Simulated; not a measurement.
# Band-structure calculation, with input and output: BaCu13 (part 1 of 2)

BaCu13 (Fm-3c, 28 atoms in the cell), computed with DFT PBEsol, scalar-relativistic, plane waves, PAW, no spin polarisation.

The structure derives from a Materials Project entry.

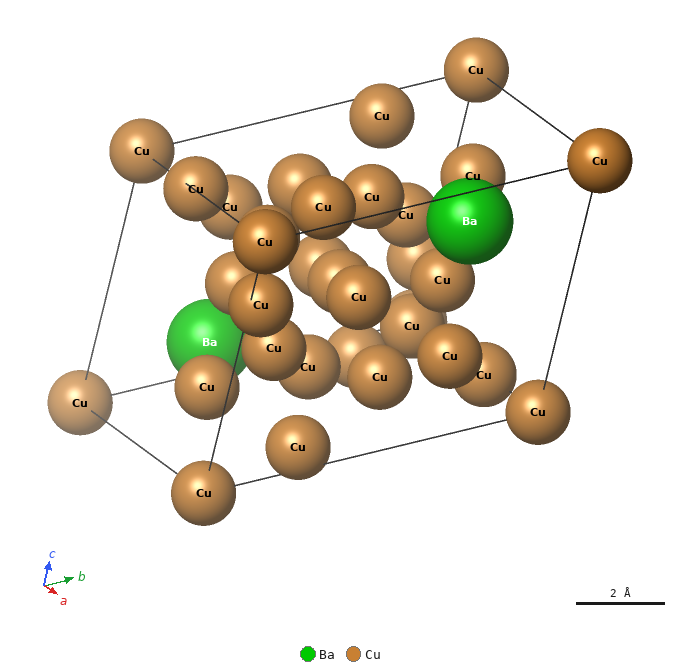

The input geometry (spheres-only view of the cell of the calculation, seen slightly off an axis). An atom can appear more than once, as a periodic image.

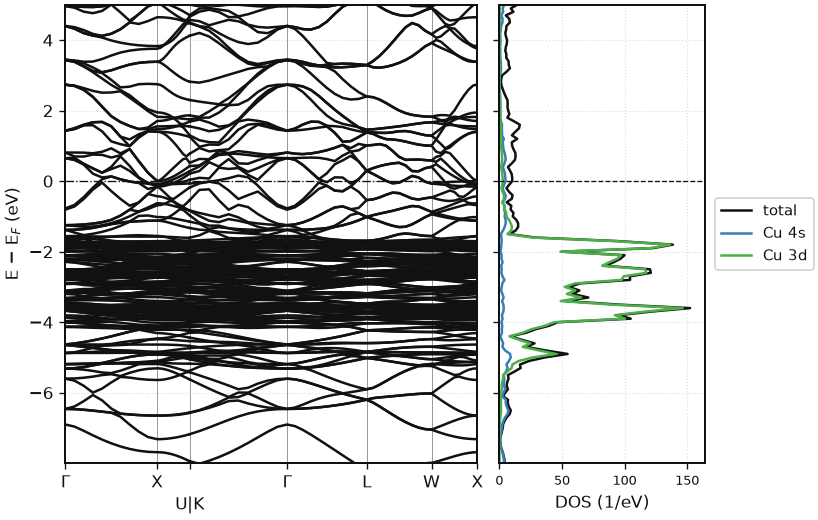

Band structure along Γ–X–U|K–Γ–L–W–X and density of states (projected on Löwdin-orthogonalised atomic shells), with energies from the Fermi level. Bands cross the Fermi level: a metal at this level of theory.

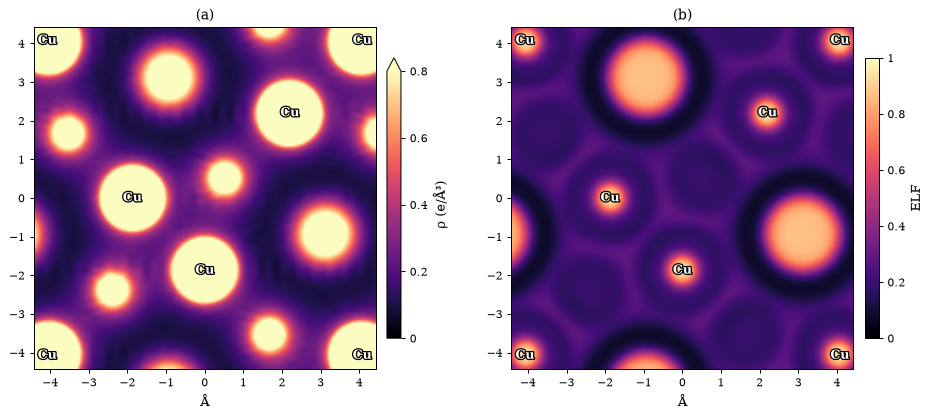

(a) valence charge density (pseudo); (b) ELF on the (110) plane of the calculation cell. The section cuts through Cu sites. Cu–Cu (2.65 Å): ρ is about 0.25 e/Å³ halfway; the ELF is about 0.25 at the midpoint (no localised pair between them). Away from the nuclei the density in this plane falls to 0.07 e/Å³ at its lowest. The strong features right at Cu lie inside the PAW spheres (semicore, d or f shells) and say nothing about bonding. The plotted fields are those of the smooth pseudo-waves, so they aren't physical inside the PAW spheres.

The input and output of the run follow.

The input
```yaml
crystal:
  lattice:
    - [0.0, 5.7643745314, 5.7643745314]
    - [5.7643745314, 0.0, 5.7643745314]
    - [5.7643745314, 5.7643745314, 0.0]
  atoms:
    - { symbol: Ba, position: [0.25, 0.25, 0.25] }
    - { symbol: Ba, position: [0.75, 0.75, 0.75] }
    - { symbol: Cu, position: [0.5, 0.5, 0.5] }
    - { symbol: Cu, position: [0.0, 0.0, 0.0] }
    - { symbol: Cu, position: [0.7944230416, 0.4354891724, 0.5645108276] }
    - { symbol: Cu, position: [0.2944230416, 0.7055769584, 0.0645108276] }
    - { symbol: Cu, position: [0.0645108276, 0.9354891724, 0.2944230416] }
    - { symbol: Cu, position: [0.2944230416, 0.9354891724, 0.7055769584] }
    - { symbol: Cu, position: [0.9354891724, 0.2944230416, 0.0645108276] }
    - { symbol: Cu, position: [0.9354891724, 0.7055769584, 0.2944230416] }
    - { symbol: Cu, position: [0.0645108276, 0.2944230416, 0.7055769584] }
    - { symbol: Cu, position: [0.5645108276, 0.4354891724, 0.2055769584] }
    - { symbol: Cu, position: [0.2055769584, 0.4354891724, 0.7944230416] }
    - { symbol: Cu, position: [0.4354891724, 0.2055769584, 0.5645108276] }
    - { symbol: Cu, position: [0.2055769584, 0.7944230416, 0.5645108276] }
    - { symbol: Cu, position: [0.4354891724, 0.5645108276, 0.7944230416] }
    - { symbol: Cu, position: [0.5645108276, 0.7944230416, 0.4354891724] }
    - { symbol: Cu, position: [0.7944230416, 0.2055769584, 0.4354891724] }
    - { symbol: Cu, position: [0.7944230416, 0.5645108276, 0.2055769584] }
    - { symbol: Cu, position: [0.0645108276, 0.7055769584, 0.9354891724] }
    - { symbol: Cu, position: [0.7055769584, 0.2944230416, 0.9354891724] }
    - { symbol: Cu, position: [0.7055769584, 0.9354891724, 0.0645108276] }
    - { symbol: Cu, position: [0.2944230416, 0.0645108276, 0.9354891724] }
    - { symbol: Cu, position: [0.9354891724, 0.0645108276, 0.7055769584] }
    - { symbol: Cu, position: [0.7055769584, 0.0645108276, 0.2944230416] }
    - { symbol: Cu, position: [0.5645108276, 0.2055769584, 0.7944230416] }
    - { symbol: Cu, position: [0.4354891724, 0.7944230416, 0.2055769584] }
    - { symbol: Cu, position: [0.2055769584, 0.5645108276, 0.4354891724] }
basis:
  ecutwfc: 420
kpoints:
  mp_grid: { grid: [6, 6, 6] }
  band_path:
    path:
      - [[0.0, 0.0, 0.0], [0.5, 0.0, 0.5], [0.625, 0.25, 0.625]]
      - [[0.375, 0.375, 0.75], [0.0, 0.0, 0.0], [0.5, 0.5, 0.5], [0.5, 0.25, 0.75], [0.5, 0.0, 0.5]]
    npoints: 10
hamiltonian:
  xc: pbesol
scf:
  occupations: { method: gaussian, width: 0.1 }
  n_extra_bands: 70
output:
  forces: true
  stress: true
  eigenvalues: true
  populations: true
  dos: { projected: true, de: 0.02, nscf_kmesh: { grid: [9, 9, 9] } }
  bader: false
  write_density: true
  write_potential: true
  elf: true
  volumetric_format: npy
```

Launch command:
```bash
dft run input.yaml --threads 8 --pin off --max-ram 22528MiB --backend cpu --events-out ev --progress --plain --runs-dir out
```

What the program printed
```
scf.n_extra_bands = 70 over 257 filled bands (N_el = 514.0): the run solves 327 bands
Engine: dft, aarch64-unknown-linux-gnu
Pseudopotentials: kind: paw
Pseudopotential: Ba, paw, valence charge 10, recommended cutoff 420 eV (normal), Ba.paw
Pseudopotential: Cu, paw, valence charge 19, recommended cutoff 420 eV (normal), Cu.paw
Functional definition: PBEsol
  exchange = pbesol_x
  correlation = pbesol_c
Crystal: 28 atoms, lattice volume = 383.077 Å³
Basis set: ecut = 420 eV, 7583 PW (Γ), exchange–correlation on 120×120×120 points (8 copies of the dense FFT grid, shifted against one another)
Bands: 327, of which v1, the nominal top of the filled ones, is band 257 counted from 1 (256 counted from 0)
Symmetry: 48 space group operations
Space group: Fm-3c (ITA 226), of the structure as read, at distance tolerance 7.3e-5 Å
k-points: 16 of 216
Non-local potential: Ba, projectors of the file, l = 0: 3, l = 1: 2, l = 2: 2, l = 3: 2
Non-local potential: Cu, projectors of the file, l = 0: 3, l = 1: 2, l = 2: 3, l = 3: 1
PAW form: soft (Blöchl's): semilocal exchange-correlation on the pseudo side does not see the compensation charge
PAW frozen core: Ba, regenerated for the run's functional, and the local potential with it (the file was generated under x = pbe(κ = 0.804, μ = 0.2195149727645171), c = pbe(β = 0.06672455060314922))
PAW frozen core: Cu, regenerated for the run's functional, and the local potential with it (the file was generated under x = pbe(κ = 0.804, μ = 0.2195149727645171), c = pbe(β = 0.06672455060314922))
PAW one-centre angular grid: Ba, 194 points (default); XC on 64 Gauss nodes
PAW one-centre angular grid: Cu, 590 points (default); XC on 64 Gauss nodes
Initial density: superposition of atomic densities (neutral atoms: chi_scale 0, normalization atom), corrected by the library's trained network
Initial wavefunctions: pseudopotential atomic-orbital guess
Functional: x = pbesol(κ = 0.804, μ = 0.12345679012345678), c = pbesol(β = 0.046)
SCF iter   1: F=—  HF=-183033.588122 eV  |F-HF|=—  |Δ(HF+E_count)|=         —  Δρ=1.98e-2  dr2=8.42e-1  ethr=1.77e-3  ⟨swp⟩=5.1  Hψ=20529  notcnv=0  defer=717
preconditioner: auto → Kerker (q_TF=auto, 2.865 Å⁻¹)  [metal: Δε(μ)=0.022 eV  Ē_g=10.442 eV  σ=0.100 eV  W_gap=0.12  n_scr=168 (ndim 8)  ℏωp=33.2 eV  f_vac=0.000  D(μ)=7.96/eV (n_scr^D=58)]
SCF iter   2: F=—  HF=-183033.415791 eV  |F-HF|=—  |Δ(HF+E_count)|=   1.72e-1  Δρ=2.25e-3  dr2=2.11e-2  ethr=1.64e-4  ⟨swp⟩=2.0  Hψ=10297  notcnv=0  defer=965
SCF iter   3: F=—  HF=-183033.409086 eV  |F-HF|=—  |Δ(HF+E_count)|=   6.70e-3  Δρ=2.20e-3  dr2=1.90e-2  ethr=4.10e-6  ⟨swp⟩=3.0  Hψ=9330  notcnv=0  defer=965
SCF iter   4: F=—  HF=-183033.404183 eV  |F-HF|=—  |Δ(HF+E_count)|=   4.90e-3  Δρ=3.19e-4  dr2=1.59e-3  ethr=3.71e-6  ⟨swp⟩=2.0  Hψ=6370  notcnv=0  defer=965
SCF iter   5: F=—  HF=-183033.404274 eV  |F-HF|=—  |Δ(HF+E_count)|=   9.02e-5  Δρ=2.28e-4  dr2=3.78e-4  ethr=3.10e-7  ⟨swp⟩=2.0  Hψ=6883  notcnv=0  defer=965
SCF iter   6: F=—  HF=-183033.404204 eV  |F-HF|=—  |Δ(HF+E_count)|=   6.96e-5  Δρ=1.86e-4  dr2=1.29e-4  ethr=7.35e-8  ⟨swp⟩=2.0  Hψ=8388  notcnv=0  defer=965
SCF iter   7: F=—  HF=-183033.404165 eV  |F-HF|=—  |Δ(HF+E_count)|=   3.95e-5  Δρ=5.69e-5  dr2=1.32e-5  ethr=2.50e-8  ⟨swp⟩=2.6  Hψ=8406  notcnv=0  defer=965
SCF iter   8: F=—  HF=-183033.403814 eV  |F-HF|=—  |Δ(HF+E_count)|=   3.50e-4  Δρ=1.43e-5  dr2=1.51e-6  ethr=2.58e-9  ⟨swp⟩=2.9  Hψ=8410  notcnv=0  defer=965
SCF iter   9: F=-183033.403814 eV  HF=-183033.403814 eV  |F-HF|=6.69e-8  |Δ(HF+E_count)|=   3.54e-7  Δρ=3.65e-6  dr2=7.35e-8  ethr=1.95e-11  ⟨swp⟩=17.6  Hψ=50763  notcnv=0
SCF 1 converged in 9 iterations: F = -183033.403814 eV  dr2 = 7.35e-8
  greatest PAW one-centre occupation: 1.000 electrons in one spin orbital (limit 2), on the Cu atom at site 26 (counted from 0), in its partial waves of l = 0
NSCF: frozen V_eff on 62 k-points
NSCF: frozen V_eff on 35 k-points
SCF converged after 9 iterations
Free energy (F): -183033.403814 eV
Harris-Foulkes:  -183033.403814 eV  (|F-HF|=6.69e-8)
Internal energy: -183033.364830 eV  (E = F + TS)
E sigma→0 (E₀):  -183033.384322 eV
Entropy (-TS):   -0.038984 eV (-1.392 meV/atom)
Fermi energy:    15.300252 eV
--- Per-component energies (eV) ---
  E_band       = -10045.258838
  E_kinetic    = 8156.990219
  E_local      = -127282.555730  (includes V_loc(G=0)·N_el)
  E_nonlocal   = 10286.433174
  E_hartree    = 56907.513416
  E_xc         = -2653.424069
  E_vxc        = -3278.002290  (∫ρ·V_xc dr)
  E_paw        = -52557.009994  (= ΣΔE_a)
  E_vpaw       = -11743.146246  (= ΣTr[D̂ρ^β])
  E_aug_tail   = 0.006939  (compensation charges beyond the density's cutoff)
  E_ewald      = -75896.982908
  E_core_change = 5.664123  (= ΣΔE_core)
  E_smearing   = -0.038984  (= −TS)
  E_closure    = -0.000000  (closes the sum)
  Σ components = -183033.403814   (vs F -183033.403814, Δ=0.00e0)
--- Forces (eV/Å), atoms counted from 1 ---
  atom   1  Ba     0.00000000     0.00000000     0.00000000
  atom   2  Ba    -0.00000000     0.00000000    -0.00000000
  atom   3  Cu     0.00000000     0.00000000    -0.00000000
  atom   4  Cu     0.00000000     0.00000000    -0.00000000
  atom   5  Cu    -0.00000000    -0.00152001     0.00247368
  atom   6  Cu    -0.00247368    -0.00152001    -0.00000000
  atom   7  Cu     0.00247368    -0.00152001     0.00000000
  atom   8  Cu     0.00152001    -0.00000000     0.00247368
  atom   9  Cu    -0.00152001     0.00000000     0.00247368
  atom  10  Cu     0.00000000     0.00247368     0.00152001
  atom  11  Cu    -0.00000000    -0.00247368    -0.00152001
  atom  12  Cu     0.00152001    -0.00247368     0.00000000
  atom  13  Cu     0.00247368    -0.00000000     0.00152001
  atom  14  Cu    -0.00247368     0.00000000     0.00152001
  atom  15  Cu    -0.00152001    -0.00247368    -0.00000000
  atom  16  Cu    -0.00152001     0.00247368    -0.00000000
  atom  17  Cu     0.00247368    -0.00000000    -0.00152001
  atom  18  Cu     0.00152001     0.00247368    -0.00000000
  atom  19  Cu    -0.00247368     0.00000000    -0.00152001
  atom  20  Cu     0.00152001    -0.00000000    -0.00247368
  atom  21  Cu     0.00247368     0.00152001     0.00000000
  atom  22  Cu    -0.00000000    -0.00247368     0.00152001
  atom  23  Cu     0.00000000     0.00247368    -0.00152001
  atom  24  Cu    -0.00247368     0.00152001     0.00000000
  atom  25  Cu    -0.00152001     0.00000000    -0.00247368
  atom  26  Cu    -0.00000000    -0.00152001    -0.00247368
  atom  27  Cu     0.00000000     0.00152001     0.00247368
  atom  28  Cu    -0.00000000     0.00152001    -0.00247368
  max |Σ_I F_I| component: 1.78e-17 eV/Å
--- Stress (GPa, compression-positive) ---
        0.019730      -0.000000       0.000000
       -0.000000       0.019730      -0.000000
       -0.000000       0.000000       0.019730
  P = ⅓ Tr σ = 0.0197 GPa (0.197 kbar)
--- Band table (eV; the first three rows and the last of 16) ---
```

Run time: the PBEsol single point behind this (28 atoms in its input) needed 3.9 min of wall time on 8 threads of Arm Neoverse V1, with a peak memory of 7.8 GiB. The host was shared with other jobs. The program was a development build.
